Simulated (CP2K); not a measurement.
System: rocksalt MgSe, space group Fm-3m, 2 atoms in the primitive cell. The cell is scaled uniformly. CP2K 2026.2; PBE, POTENTIAL_UZH Se GTH-PBE-q6, Mg GTH-PBE-q10; TZVP-MOLOPT-PBE-GTH basis, no spin polarisation, no spin-orbit coupling, 8×8×8 k mesh, Fermi-Dirac smearing of 0.05 eV.

At 20.25 Å³/atom the lowest conduction levels at the points plotted lie 1.70 eV (X), 2.50 eV (Γ), 3.13 eV (K) and 4.09 eV (L) above the valence top at Γ.

How does each level move from 19.03 Å³/atom to 21.46 Å³/atom?

Answer. X falls by 0.19 eV, Γ falls by 0.80 eV, K falls by 0.20 eV and L falls by 0.17 eV. Straight lines against ln V have slopes of −1.6 eV at X, −6.7 eV at Γ, −1.7 eV at K and −1.4 eV at L. The lowest is the one at X, over the whole range, so among these points the gap stays indirect.

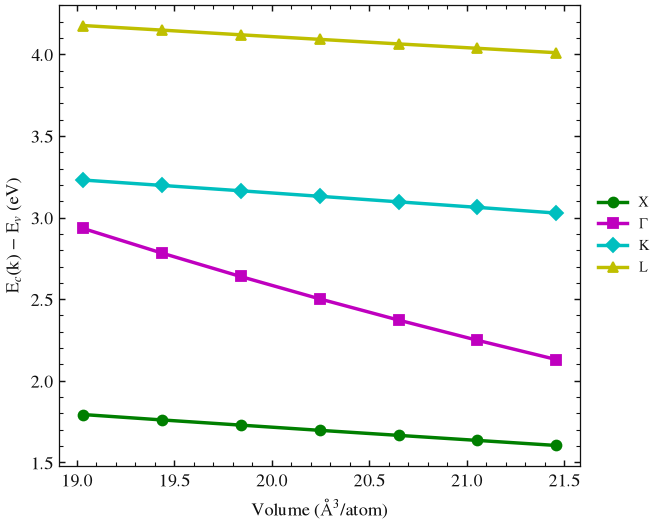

Lowest conduction level at each named k point, counted from the valence-band top at Γ.

| volume | X (eV) | Γ (eV) | K (eV) | L (eV) |
| --- | --- | --- | --- | --- |
| 19.03 Å³/atom | 1.79 | 2.93 | 3.23 | 4.18 |
| 19.44 Å³/atom | 1.76 | 2.78 | 3.20 | 4.15 |
| 19.84 Å³/atom | 1.73 | 2.64 | 3.16 | 4.12 |
| 20.25 Å³/atom | 1.70 | 2.50 | 3.13 | 4.09 |
| 20.65 Å³/atom | 1.67 | 2.37 | 3.10 | 4.06 |
| 21.06 Å³/atom | 1.64 | 2.25 | 3.06 | 4.04 |
| 21.46 Å³/atom | 1.60 | 2.13 | 3.03 | 4.01 |

The basis of atomic orbitals isn't converged, which shifts gaps and empty levels. Spin-orbit coupling is left out, which matters for Se. LDA, GGA and most meta-GGA functionals understate gaps.

Cost: 7 timed runs behind this (PBE single point; inputs of 2 atoms) took 23 to 26 s of wall time each (median 24 s), on one thread of Arm Neoverse V1. Launch command of the longest: `OMP_NUM_THREADS=1 cp2k.psmp -i mgse_eos.inp -o mgse_eos.out`. The hosts were shared with other jobs.
